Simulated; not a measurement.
Rh6H: single-point calculation (part 2 of 2)

The same run, continued: Rh6H (slab, 14 atoms in the cell); DFT PBE, scalar-relativistic, plane waves, PAW, PAW set soft_1, no spin polarisation; cutoff 420 eV, 6×6×1 k-mesh, Gaussian smearing of 0.1 eV. The structure derives from an entry of the Crystallography Open Database.

Geometry of the input (Å; fractional positions):
```
5.4166  0.0000  0.0000
-2.7083  4.6909  0.0000
0.0000  0.0000  22.2966
Rh 0.3333  0.1667  0.1794
Rh 0.3333  0.6667  0.1794
Rh 0.8333  0.1667  0.1794
Rh 0.8333  0.6667  0.1794
Rh 0.1667  0.3333  0.2758
Rh 0.1667  0.8333  0.2758
Rh 0.6667  0.3333  0.2758
Rh 0.6667  0.8333  0.2758
Rh 0.0000  0.0000  0.3721
Rh 0.0000  0.5000  0.3721
Rh 0.5000  0.0000  0.3721
Rh 0.5000  0.5000  0.3721
H  0.1871  0.3741  0.4353
H  0.3129  0.6259  0.4353
```

### Output, continued
```
  k-point 0: bands = ["-75.7822", "-75.7247", "-75.6992", "-75.6844", "-75.3562", "-75.3159", "-75.2362", "-75.1808", "-75.1760", "-75.1675", "-75.1609", "-75.1535", "-43.9007", "-43.8995", "-43.8782", "-43.8243", "-43.7563", "-43.7290", "-43.7109", "-43.4983", "-43.4873", "-43.4841", "-43.4580", "-43.4516", "-43.4193", "-43.3446", "-43.3419", "-43.3394", "-43.3273", "-43.3249", "-43.1927", "-43.1274", "-43.0897", "-43.0300", "-43.0205", "-43.0002", "-42.9969", "-42.9907", "-42.9861", "-42.9789", "-42.9506", "-42.9443", "-42.9413", "-42.9283", "-42.9205", "-42.8951", "-42.8703", "-42.8684", "-4.9754", "-3.7255", "-2.7070", "-2.6682", "-2.6671", "-2.5738", "-2.4194", "-2.3770", "-2.3754", "-2.2937", "-2.1285", "-2.1166", "-1.9314", "-1.7788", "-1.6833", "-1.5331", "-0.7051", "-0.5543", "-0.2773", "-0.0050", "0.0322", "0.1006", "0.1430", "0.1449", "0.2687", "0.4259", "0.4289", "0.4401", "0.4684", "0.4752", "0.7993", "0.8042", "0.9287", "1.2899", "1.3719", "1.3830", "2.0155", "2.0667", "2.0901", "2.1073", "2.1898", "2.1972", "2.3485", "2.4401", "2.7427", "2.7557", "3.2834", "3.3041", "3.3273", "3.4053", "3.4217", "3.4222", "3.5592", "3.5629", "3.6650", "3.6899", "3.6974", "3.7060", "4.0389", "4.0662", "4.0918", "4.1695", "4.1730", "4.1743", "4.4243", "4.7904", "5.0935", "6.0590", "6.4586", "7.0040", "7.1260", "7.1356", "7.1746", "7.5865", "8.0883", "8.1947"]
  k-point 1: bands = ["-75.7781", "-75.7247", "-75.7033", "-75.6844", "-75.3546", "-75.3159", "-75.2318", "-75.1824", "-75.1760", "-75.1719", "-75.1609", "-75.1535", "-43.8809", "-43.8732", "-43.8509", "-43.8160", "-43.7509", "-43.7266", "-43.7050", "-43.5159", "-43.4959", "-43.4779", "-43.4629", "-43.4227", "-43.3980", "-43.3832", "-43.3505", "-43.3255", "-43.3140", "-43.3071", "-43.1900", "-43.1203", "-43.1113", "-43.0375", "-43.0176", "-43.0162", "-43.0075", "-43.0000", "-42.9840", "-42.9764", "-42.9692", "-42.9514", "-42.9440", "-42.9311", "-42.9251", "-42.9023", "-42.9008", "-42.8764", "-4.8830", "-3.5332", "-2.5808", "-2.5016", "-2.4818", "-2.3868", "-2.2661", "-2.2411", "-2.2399", "-2.1448", "-2.0406", "-1.9883", "-1.8317", "-1.5819", "-1.4711", "-1.4287", "-0.6139", "-0.5522", "-0.3311", "-0.0404", "0.0647", "0.1133", "0.1293", "0.2053", "0.2640", "0.3044", "0.3254", "0.3495", "0.4909", "0.5736", "0.7400", "0.8955", "0.9764", "1.1730", "1.1732", "1.2601", "1.6930", "1.8751", "1.9318", "2.0503", "2.0643", "2.1309", "2.1975", "2.2382", "2.5053", "2.7562", "2.9442", "2.9974", "3.0834", "3.1311", "3.1871", "3.2720", "3.2741", "3.3537", "3.3699", "3.5139", "3.5712", "3.5721", "3.5810", "3.7982", "3.8272", "3.8851", "3.9115", "3.9382", "4.5711", "5.0027", "5.5330", "5.6981", "6.2886", "6.7479", "6.9483", "7.7918", "7.8603", "8.0113", "8.2142", "8.3501"]
  k-point 2: bands = ["-75.7681", "-75.7246", "-75.7135", "-75.6844", "-75.3513", "-75.3159", "-75.2203", "-75.1859", "-75.1835", "-75.1759", "-75.1608", "-75.1535", "-43.8361", "-43.8159", "-43.7964", "-43.7619", "-43.7402", "-43.7277", "-43.6933", "-43.5714", "-43.5413", "-43.4919", "-43.4508", "-43.4455", "-43.3734", "-43.3439", "-43.3429", "-43.2867", "-43.2829", "-43.2382", "-43.1874", "-43.1664", "-43.1084", "-43.0658", "-43.0634", "-43.0583", "-43.0549", "-43.0022", "-43.0011", "-42.9903", "-42.9659", "-42.9648", "-42.9565", "-42.9434", "-42.9315", "-42.9272", "-42.9142", "-42.8977", "-4.7059", "-3.0033", "-2.3544", "-2.0641", "-2.0568", "-1.9970", "-1.9189", "-1.8329", "-1.8271", "-1.8003", "-1.7434", "-1.6641", "-1.5142", "-1.2049", "-1.0476", "-0.9534", "-0.6056", "-0.5701", "-0.4794", "-0.3513", "-0.2247", "-0.0132", "0.0211", "0.1288", "0.1931", "0.3250", "0.3754", "0.6230", "0.6314", "0.6986", "0.7038", "0.7743", "0.7969", "0.8803", "0.8947", "1.1995", "1.4146", "1.4574", "1.5009", "1.6840", "1.7629", "1.7967", "1.8741", "1.8888", "1.9848", "2.0528", "2.0697", "2.2532", "2.5867", "2.6206", "2.6875", "2.7277", "2.7984", "2.8484", "2.9123", "3.0610", "3.2105", "3.2973", "3.3748", "3.4952", "3.5868", "3.7014", "3.8164", "3.8312", "4.0013", "5.3141", "6.1807", "6.2384", "6.3720", "6.9188", "6.9501", "8.1381", "8.3760", "8.7051", "8.7154", "9.0344"]
  k-point 12: bands = ["-75.7554", "-75.7431", "-75.7015", "-75.6907", "-75.3360", "-75.3330", "-75.2093", "-75.1949", "-75.1756", "-75.1717", "-75.1658", "-75.1610", "-43.8000", "-43.7752", "-43.7606", "-43.7548", "-43.7111", "-43.7028", "-43.6957", "-43.6498", "-43.5683", "-43.5137", "-43.4478", "-43.4065", "-43.3701", "-43.3525", "-43.3127", "-43.2998", "-43.2635", "-43.2329", "-43.1881", "-43.1403", "-43.1095", "-43.0978", "-43.0734", "-43.0585", "-43.0488", "-43.0208", "-43.0114", "-42.9908", "-42.9743", "-42.9684", "-42.9639", "-42.9568", "-42.9447", "-42.9330", "-42.9294", "-42.9232", "-4.5369", "-2.5601", "-2.1563", "-1.8736", "-1.8059", "-1.7924", "-1.7141", "-1.6609", "-1.5451", "-1.5135", "-1.4604", "-1.2769", "-1.2636", "-1.1168", "-1.0143", "-0.8489", "-0.8282", "-0.5565", "-0.4848", "-0.4502", "-0.3013", "-0.2817", "-0.1326", "0.0208", "0.1317", "0.2908", "0.3908", "0.4866", "0.5287", "0.5790", "0.6240", "0.7092", "0.7938", "0.8600", "0.9605", "0.9896", "1.0938", "1.2250", "1.2418", "1.2893", "1.3686", "1.5676", "1.7630", "1.8516", "1.8981", "1.9560", "2.0453", "2.0754", "2.2132", "2.3704", "2.4876", "2.5516", "2.6935", "2.8428", "2.9651", "3.0116", "3.2254", "3.2612", "3.3299", "3.4208", "3.4669", "3.5811", "3.6354", "3.6647", "4.3151", "4.7086", "5.1458", "5.6512", "6.5672", "7.1973", "7.6546", "8.3577", "8.7647", "8.9529", "9.1993", "9.5993"]
```

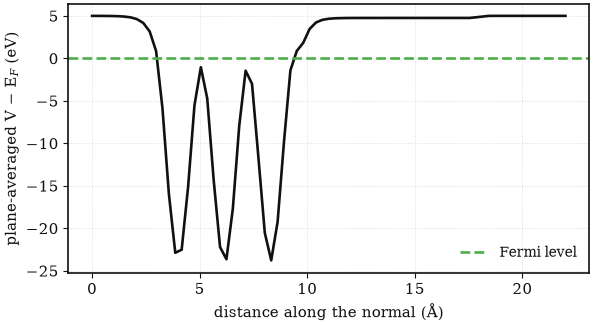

Figure 1. Plane average of the electrostatic potential energy of an electron across the cell, from the Fermi level. The vacuum level lies 4.76 eV above the Fermi level on the upper side and 5.00 eV on the lower.

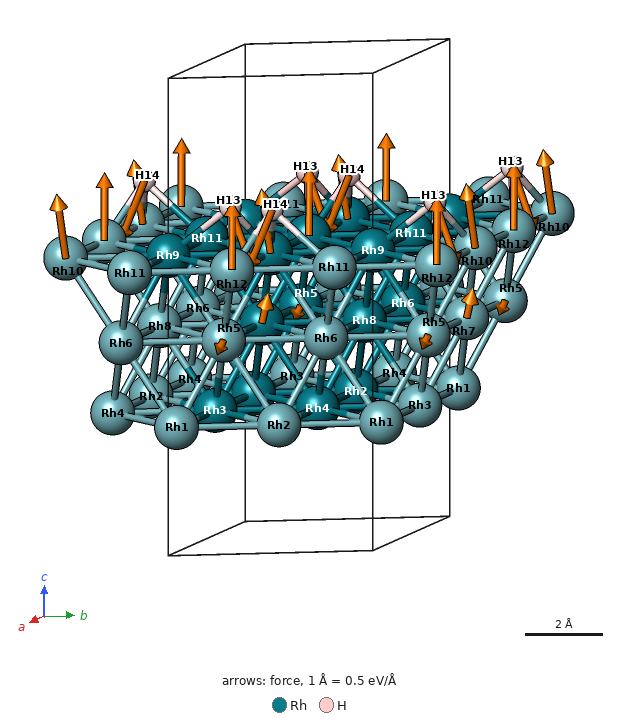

Figure 2. Forces on the atoms as orange arrows (ball-and-stick view of the cell of the calculation, with the vacuum cut short, seen slightly off an axis; neighbours outside the cell are drawn fainter; atoms are numbered from 1 in the order of the input); the smallest are left out. The largest act on H13 (0.94 eV/Å); H14 (0.93 eV/Å); Rh10, Rh12 (0.90 eV/Å); Rh7 (0.42 eV/Å). The geometry is not a stationary point of this energy.

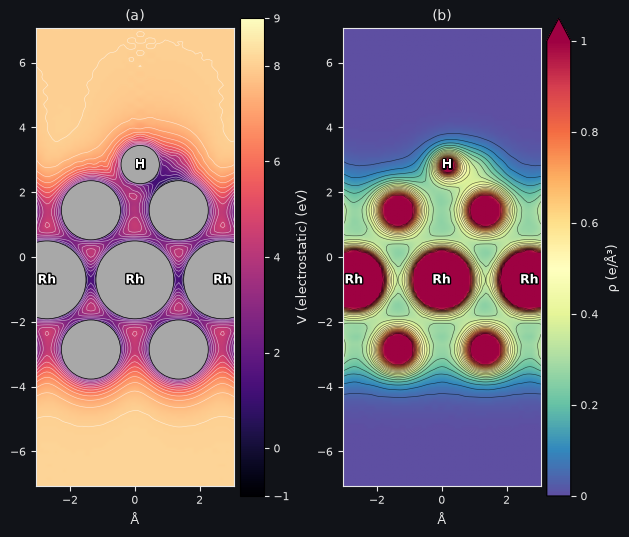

Figure 3. (a) electrostatic potential (local pseudopotential plus Hartree) felt by an electron; (b) valence pseudo-density on the (100) plane of the calculation cell, a cut from vacuum to vacuum. Grey discs, where drawn, cover atomic cores. The section cuts through Rh and H sites. Rh–Rh (2.71 Å): ρ at the midpoint is about 0.35 e/Å³. The density dies away to nearly zero in the vacuum. In a PAW calculation such maps are meaningful between the atoms, not at the nuclei.

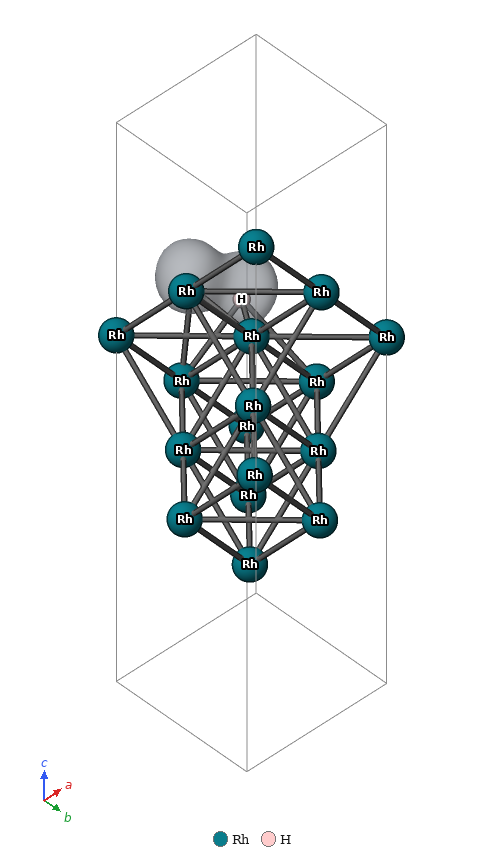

Figure 4. Isosurface of the electron localisation function at 0.7 (grey), seen at an oblique angle. Core shells and regions of very low density are left out. Sticks mark near contacts. Values along some short contacts: Rh–H (2.04 Å): the ELF climbs to about 1 towards the hydrogen, as it does in any bond to H. Rh–Rh (2.66 Å): the ELF is about 0.30 at the midpoint; no shared electron pair.

### Key numbers

| quantity | value |
| --- | --- |
| outcome | converged |
| electrons treated | 206 |
| free energy | −76860.4382 eV |
| work function, top face | 4.76 eV |
| work function, bottom face | 5.00 eV |
| Fermi energy | 3.183 eV |
| gap on the k-point mesh | none (metallic) |
| work function (upper face) | 4.76 eV |
| largest force (length of the vector) | 0.936 eV/Å |
| wall time | 64 s (CPU time 4.1 min) |
| peak memory | 1.8 GiB |

Warnings of the run: the exchange-correlation potential is rough where the density is thin.

Hardware used: 4 threads of Arm Neoverse N1. The host was shared with other jobs. The program was a development build.
